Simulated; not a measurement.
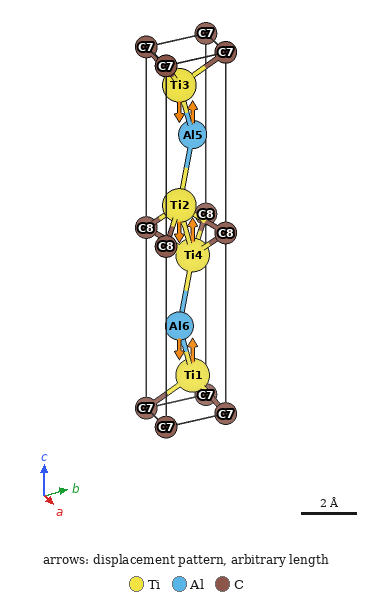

Lattice vibrations of solid Ti2AlC, space group P6₃/mmc (No. 194), at the zone centre. The optical levels lie at 97 (×2), 149 (×3), 177 (×2), 252, 272 (×4), 316, 362, 394, 606, 611, 659 (×4) cm⁻¹. One mode is drawn. The orange arrows give the relative displacements of the atoms. The picture is a ball-and-stick view of the cell of the calculation, seen slightly off an axis.

These are results of an electronic-structure code, DFT PBEsol, scalar-relativistic, plane waves, PAW, not measurements. Settings: plane-wave cutoff 420 eV; k-point mesh 12 × 12 × 4; occupations fermi dirac; smearing width 0.15 eV; no spin polarisation.

The frequencies depend somewhat on the k-mesh and the smearing.

Q: To which level does it belong?

A: The level at 394 cm⁻¹. This is the B₁g mode, optical level 8 of 11, counted from below (close levels taken together), silent by symmetry (neither infrared- nor Raman-active). The C atoms stay at rest; all motion is along c; atoms of one kind move against one another, with no net shift of any sublattice; the kinetic energy is shared as Ti 80 %, Al 20 %.

Timing: a run of the PBEsol phonon calculation behind this needed 1.9 min on 2 threads of AMD EPYC 9R45 (Zen 5), with a peak memory of 2.7 GiB. Launch command: `dft run input.yaml --threads 2 --pin off --max-ram 7168MiB --backend cpu --events-out ev --progress --plain --runs-dir out`. The host was shared with other jobs. The program was a development build.
